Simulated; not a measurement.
**Band-structure calculation of Nb₄GaSe₈ (part 2 of 2)**

The same run, continued: Nb₄GaSe₈ (13 atoms in the cell); DFT LDA, scalar-relativistic, plane waves, PAW, no spin polarisation; cutoff 420 eV, 6×6×6 k-mesh, Gaussian smearing of 0.1 eV. The structure derives from an entry of the Crystallography Open Database.

Geometry of the input (Å; fractional positions):
```
0.0000  5.1397  5.1397
5.1397  0.0000  5.1397
5.1397  5.1397  0.0000
Nb 0.3968  0.3968  0.3968
Nb 0.8097  0.3968  0.3968
Nb 0.3968  0.3968  0.8097
Nb 0.3968  0.8097  0.3968
Ga 0.0000  0.0000  0.0000
Se 0.6365  0.6365  0.6365
Se 0.0906  0.6365  0.6365
Se 0.6365  0.6365  0.0906
Se 0.6365  0.0906  0.6365
Se 0.1351  0.1351  0.1351
Se 0.5947  0.1351  0.1351
Se 0.1351  0.1351  0.5947
Se 0.1351  0.5947  0.1351
```

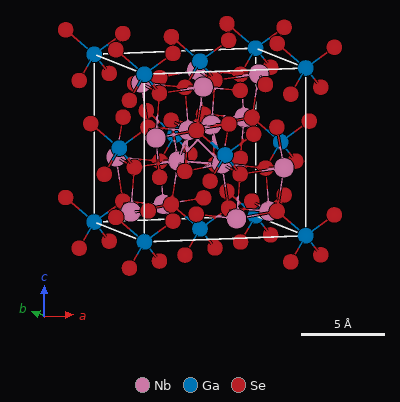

The structure as given in the input (ball-and-stick view of the cell 4 times as large as that of the calculation, set on its symmetry axes, seen slightly off an axis; bonded neighbours outside the cell are drawn too). An atom can appear more than once, as a periodic image.

What the program printed, continued
```
  k-point 1: bands = ["-43.4863", "-43.4216", "-43.4215", "-43.4215", "-36.4044", "-36.4028", "-36.4028", "-36.4028", "-36.3766", "-36.3766", "-36.3764", "-36.3763", "-36.3763", "-36.3748", "-36.3748", "-36.3747", "-36.3008", "-36.3008", "-36.3008", "-36.3007", "-36.3007", "-36.3004", "-36.3004", "-36.3004", "-36.2304", "-36.2304", "-36.2292", "-36.2292", "-36.2287", "-36.2285", "-36.2280", "-36.2280", "-36.2262", "-36.2246", "-36.2246", "-36.2246", "-36.2081", "-36.2081", "-36.2079", "-36.2079", "-36.2079", "-36.2073", "-36.2073", "-36.2073", "-20.0359", "-19.7785", "-19.7776", "-19.7776", "-19.6543", "-19.6543", "-19.4757", "-19.4757", "-19.4742", "-19.4670", "-19.4629", "-19.4629", "-4.0339", "-4.0301", "-4.0301", "-3.8864", "-3.8864", "-3.0019", "-1.7323", "-1.4893", "-1.4168", "-1.4168", "-1.3099", "-1.2905", "-1.2905", "3.7248", "5.6680", "5.6680", "5.7741", "6.2301", "6.8493", "6.8493", "7.8614", "8.1558", "8.1558", "8.4269", "8.4442", "8.4442", "8.6453", "8.6453", "8.6655", "8.9009", "8.9009", "9.3651", "9.3651", "9.3850", "9.6407", "10.2389", "10.4927", "10.4927", "10.7629", "10.7629", "11.7869", "11.7869", "11.8046", "12.5236", "13.7580", "13.7580", "13.9507", "13.9507", "13.9536", "14.0576", "14.3893", "14.3893", "15.0270", "15.2656", "15.2656", "15.2801", "15.4254", "15.4254", "15.5927", "15.9703", "15.9703", "16.2567", "17.6766", "17.7066", "17.7066", "18.6178", "18.6178", "18.6874", "19.0921", "19.3863", "19.3863", "20.1825", "20.1825"]
  k-point 2: bands = ["-43.4861", "-43.4218", "-43.4215", "-43.4215", "-36.4043", "-36.4029", "-36.4028", "-36.4028", "-36.3766", "-36.3766", "-36.3764", "-36.3763", "-36.3763", "-36.3748", "-36.3748", "-36.3747", "-36.3008", "-36.3008", "-36.3008", "-36.3007", "-36.3007", "-36.3004", "-36.3004", "-36.3004", "-36.2304", "-36.2304", "-36.2297", "-36.2297", "-36.2287", "-36.2285", "-36.2276", "-36.2276", "-36.2262", "-36.2246", "-36.2246", "-36.2246", "-36.2081", "-36.2081", "-36.2080", "-36.2080", "-36.2079", "-36.2073", "-36.2073", "-36.2073", "-20.0290", "-19.7769", "-19.7743", "-19.7743", "-19.6536", "-19.6536", "-19.4792", "-19.4792", "-19.4765", "-19.4742", "-19.4637", "-19.4637", "-4.0406", "-4.0299", "-4.0299", "-3.8864", "-3.8864", "-2.7558", "-1.9392", "-1.6978", "-1.4219", "-1.4219", "-1.2891", "-1.2891", "-1.2600", "4.1301", "6.0173", "6.0173", "6.1784", "6.4145", "6.7698", "6.7698", "7.0543", "7.6826", "7.6826", "8.3067", "8.3581", "8.3581", "8.5243", "8.5845", "8.5845", "8.9183", "8.9894", "8.9894", "9.4901", "9.4901", "9.8604", "10.0057", "10.2790", "10.2790", "10.9251", "10.9251", "11.8275", "11.8383", "11.8383", "12.5858", "13.5885", "13.5885", "13.9897", "13.9897", "14.1328", "14.1451", "14.1865", "14.1865", "14.9980", "14.9980", "15.0520", "15.2429", "16.0532", "16.1173", "16.1173", "16.3525", "16.3525", "16.9842", "17.9091", "18.1276", "18.1276", "18.4353", "18.6387", "18.6387", "19.6628", "19.6957", "19.6957", "20.1172", "20.1172"]
  k-point 15: bands = ["-43.4859", "-43.4220", "-43.4215", "-43.4215", "-36.4042", "-36.4030", "-36.4028", "-36.4028", "-36.3766", "-36.3764", "-36.3764", "-36.3762", "-36.3762", "-36.3749", "-36.3749", "-36.3748", "-36.3008", "-36.3008", "-36.3007", "-36.3007", "-36.3007", "-36.3004", "-36.3004", "-36.3004", "-36.2304", "-36.2302", "-36.2301", "-36.2299", "-36.2290", "-36.2285", "-36.2273", "-36.2273", "-36.2261", "-36.2246", "-36.2246", "-36.2246", "-36.2081", "-36.2081", "-36.2080", "-36.2080", "-36.2080", "-36.2074", "-36.2073", "-36.2073", "-20.0207", "-19.7778", "-19.7701", "-19.7682", "-19.6552", "-19.6506", "-19.4824", "-19.4810", "-19.4801", "-19.4781", "-19.4680", "-19.4678", "-4.0458", "-4.0296", "-4.0293", "-3.8867", "-3.8863", "-2.2164", "-2.1266", "-1.9543", "-1.7486", "-1.3714", "-1.3550", "-1.2639", "-1.1908", "4.7865", "5.8339", "6.1571", "6.8146", "6.8422", "6.9476", "7.0240", "7.3398", "7.4603", "7.5613", "7.7392", "7.8917", "8.0895", "8.2857", "8.3322", "8.4934", "8.5584", "8.6447", "8.9797", "9.0775", "9.4206", "9.5473", "9.7794", "9.7963", "10.5249", "11.0706", "11.1556", "11.5372", "11.8828", "11.9658", "13.2185", "13.5073", "13.5666", "13.7264", "14.0073", "14.1118", "14.2140", "14.3138", "14.4357", "14.7559", "15.0154", "15.1374", "15.1645", "15.8843", "15.9109", "16.6395", "17.4557", "17.6354", "17.8911", "18.6993", "18.7592", "18.9298", "19.0467", "19.4813", "19.5259", "19.6532", "19.7889", "20.0261", "20.2719", "20.3639"]
--- Löwdin populations: 13 sites ---
  site symbol       q [e]
     0     Nb     12.6921
     1     Nb     12.6921
     2     Nb     12.6921
     3     Nb     12.6921
     4     Ga     12.8604
     5     Se     16.0445
     6     Se     16.0445
     7     Se     16.0445
     8     Se     16.0445
     9     Se     16.1497
    10     Se     16.1497
    11     Se     16.1497
    12     Se     16.1497
  spilling = 0.003079 (of n_electrons = 193.000000)
```

File populations.tsv
```
# site	symbol	l	j	q
# orbitals = lowdin
# n_electrons = 193.000000
# spilling = 0.003079
0	Nb	0_4S	-	1.947069
0	Nb	0_5S	-	0.537569
0	Nb	1_4P	-	5.991069
0	Nb	2_4D	-	4.216367
1	Nb	0_4S	-	1.947069
1	Nb	0_5S	-	0.537569
1	Nb	1_4P	-	5.991069
1	Nb	2_4D	-	4.216367
2	Nb	0_4S	-	1.947069
2	Nb	0_5S	-	0.537569
2	Nb	1_4P	-	5.991069
2	Nb	2_4D	-	4.216367
3	Nb	0_4S	-	1.947069
3	Nb	0_5S	-	0.537569
3	Nb	1_4P	-	5.991069
3	Nb	2_4D	-	4.216367
4	Ga	0_4S	-	1.142517
4	Ga	1_4P	-	1.727869
4	Ga	2_3D	-	9.990038
5	Se	0_4S	-	1.780767
5	Se	1_4P	-	4.264131
5	Se	2_3D	-	9.999635
6	Se	0_4S	-	1.780767
6	Se	1_4P	-	4.264131
6	Se	2_3D	-	9.999635
7	Se	0_4S	-	1.780767
7	Se	1_4P	-	4.264131
7	Se	2_3D	-	9.999635
8	Se	0_4S	-	1.780767
8	Se	1_4P	-	4.264131
8	Se	2_3D	-	9.999635
9	Se	0_4S	-	1.705258
9	Se	1_4P	-	4.444947
9	Se	2_3D	-	9.999540
10	Se	0_4S	-	1.705258
10	Se	1_4P	-	4.444947
10	Se	2_3D	-	9.999540
11	Se	0_4S	-	1.705258
11	Se	1_4P	-	4.444947
11	Se	2_3D	-	9.999540
12	Se	0_4S	-	1.705258
12	Se	1_4P	-	4.444947
12	Se	2_3D	-	9.999540
```

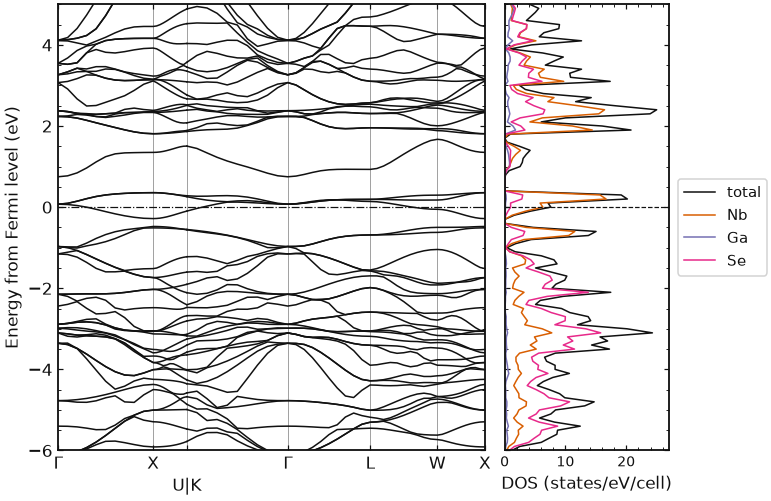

Band structure along Γ–X–U|K–Γ–L–W–X and density of states (projected on Löwdin-orthogonalised atomic shells), with energies from the Fermi level. Bands cross the Fermi level: a metal at this level of theory.

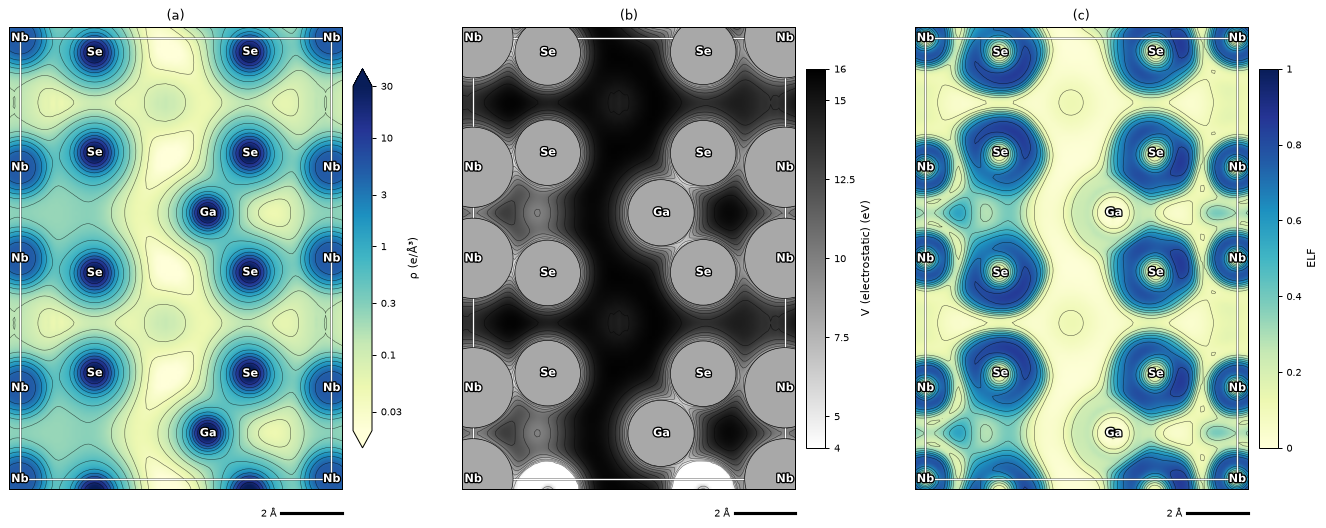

(a) valence pseudo-density; (b) electrostatic potential (local pseudopotential plus Hartree) felt by an electron; (c) electron localisation function on the (101) plane of the conventional cell. Grey discs, where drawn, cover atomic cores. The section cuts through Nb, Ga and Se sites. Ga–Se (2.41 Å): ρ at the midpoint is about 0.53 e/Å³; the ELF is about 0.70 at the midpoint. Nb–Se (2.51 Å): the density is about 0.51 e/Å³ at the midpoint; the ELF is about 0.40 at the midpoint; no shared pair; the contact is polar. Nb–Nb (3.00 Å): ρ at the midpoint is about 0.27 e/Å³; the ELF is about 0.30 at the midpoint (no localised pair between them). Nb–Se (2.73 Å): ρ is about 0.36 e/Å³ halfway; the ELF is about 0.45 at the midpoint; a polar contact without a shared pair, in a metal. Away from the nuclei the density in this plane falls to 0.02 e/Å³ at its lowest.5. The strong features right at Nb and Ga lie inside the PAW spheres (semicore, d or f shells) and say nothing about bonding. Outside the cores the potential energy rises away from the atoms and is highest about 2.0 Å from the nearest atoms; outside the discs it spans about 11 eV, and its zero is arbitrary. In a PAW calculation such maps are meaningful between the atoms, not at the nuclei.

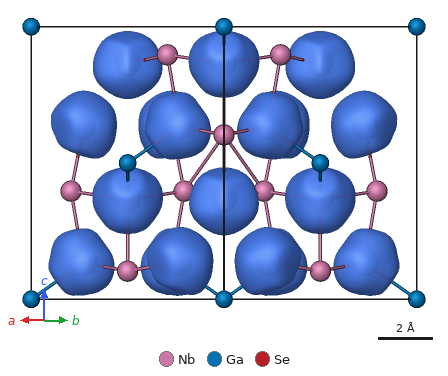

Isosurface of the electron localisation function at 0.6 (blue), seen along [110]. Core shells and regions of very low density are left out. Sticks mark near contacts. The outline is the cell set on symmetry axes. Profiles from the grid: Ga–Se (2.41 Å): the ELF is about 0.70 at the midpoint. Nb–Se (2.51 Å): the ELF is about 0.40 at the midpoint (no shared pair; the contact is polar).

Results in brief

```tsv
quantity	value
outcome	converged
space group (tolerance 0.01 Å)	F-43m (216)
electrons treated	193
free energy	−64554.5377 eV
Fermi energy	11.653 eV
gap on the k-point mesh	none (metallic)
pressure	0.01 GPa
largest force (length of the vector)	0.004 eV/Å
wall time	61 s (CPU time 3.8 min)
peak memory	2 GiB
```

Hardware used: 4 threads of Intel Xeon Platinum 8488C (Sapphire Rapids). The host was shared with other jobs. The program was a development build.
